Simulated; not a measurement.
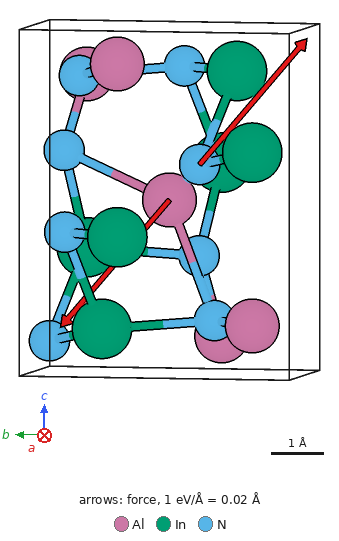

Starting geometry of a defect cell of composition Al3In4N8 (cell charge −3) (started half-way along a vacancy jump, in the symmetry of that start) with the computed forces as red arrows. The picture is a ball-and-stick view of the cell of the calculation (origin shifted), seen from a free direction.

Method: DFT PBE, scalar-relativistic, plane waves, PAW.

Input file:
```yaml
crystal:
  lattice:
    - [-2.3720495109, -2.3720495109, 4.6391072961]
    - [-2.3720495109, -2.3720495109, -4.6391072961]
    - [4.7440990218, -4.7440990218, 0.0]
  atoms:
    - { symbol: Al, position: [0.0, 0.5, 0.75] }
    - { symbol: Al, position: [0.5, 0.25, 0.375] }
    - { symbol: Al, position: [0.0, 0.0, 0.0] }
    - { symbol: In, position: [0.5, 1.0, 0.75] }
    - { symbol: In, position: [0.0, 0.5, 0.25] }
    - { symbol: In, position: [0.0, 1.0, 0.5] }
    - { symbol: In, position: [0.5, 0.5, 0.0] }
    - { symbol: "N", position: [0.8505260182, 0.1005260182, 0.2255260182] }
    - { symbol: "N", position: [0.3505260182, 0.6005260182, 0.7255260182] }
    - { symbol: "N", position: [0.8994739818, 0.1494739818, 0.7744739818] }
    - { symbol: "N", position: [0.3994739818, 0.6494739818, 0.2744739818] }
    - { symbol: "N", position: [0.3994739818, 0.1494739818, 0.4755260182] }
    - { symbol: "N", position: [0.8994739818, 0.6494739818, 0.9755260182] }
    - { symbol: "N", position: [0.8505260182, 0.6005260182, 0.5244739818] }
    - { symbol: "N", position: [0.3505260182, 0.1005260182, 0.0244739818] }
total_charge: -3
basis:
  ecutwfc: 420
kpoints:
  mp_grid: { grid: [4, 4, 4] }
hamiltonian:
  xc: pbe
scf:
  occupations: { method: gaussian, width: 0.05 }
output:
  forces: true
  stress: true
  eigenvalues: true
  write_density: true
  write_potential: true
  elf: true
  volumetric_format: npy
relax:
  adjacent_minimum: "off"
  f_tol: 0.02
  max_steps: 60
  escape_saddle: false
```

Command:
```bash
dft run input.yaml --threads 4 --pin off --max-ram 9216MiB --backend cpu --events-out ev --progress --plain --runs-dir out
```

Q: Is this structure relaxed? If not, where do the atoms go?

A: It isn't relaxed: the largest force vector, on Al2, is 172.76 eV/Å. The final displacements have little in common with the starting forces (cosine between the two patterns 0.02). Al2 moves most: 1.55 Å along [0 2 1]. Largest moves by element: Al 1.55 Å, N 0.25 Å, In 0.19 Å. The lattice vectors keep their values. Among the contacts that change: Al2–N15 2.557 → 4.007 Å, Al2–N9 3.371 → 1.931 Å, Al2–N12 0.954 → 1.815 Å, Al2–N11 2.616 → 1.834 Å. New near contacts form: Al2–N11 (2.62 → 1.83 Å), Al2–N9 (3.37 → 1.93 Å). Among the angles between lasting bonds that change: Al2–N12–In6 130.5° → 112.3°, Al2–N12–In4 130.5° → 114.3°, N12–In4–N15 115.8° → 108.0°. After 14 accepted moves (16 points after the start) the energy has fallen by 42.567 eV per cell of the calculation. The largest force component goes from 170 to 0.0036 eV/Å. 2 steps only repeated the SCF at the same geometry.

Limits of the set-up: the periodic images lie only 5.7 Å apart, so the values are limited by the cell's size; the cell is charged, on a uniform background, and energies carry no finite-size correction.

Time and hardware: the PBE relaxation behind this (15 atoms in its input) needed 3.8 min (wall time) on 4 threads of Arm Neoverse V2, with a peak memory of 0.8 GiB. The host was shared, so the time is rough. The program was a development build.
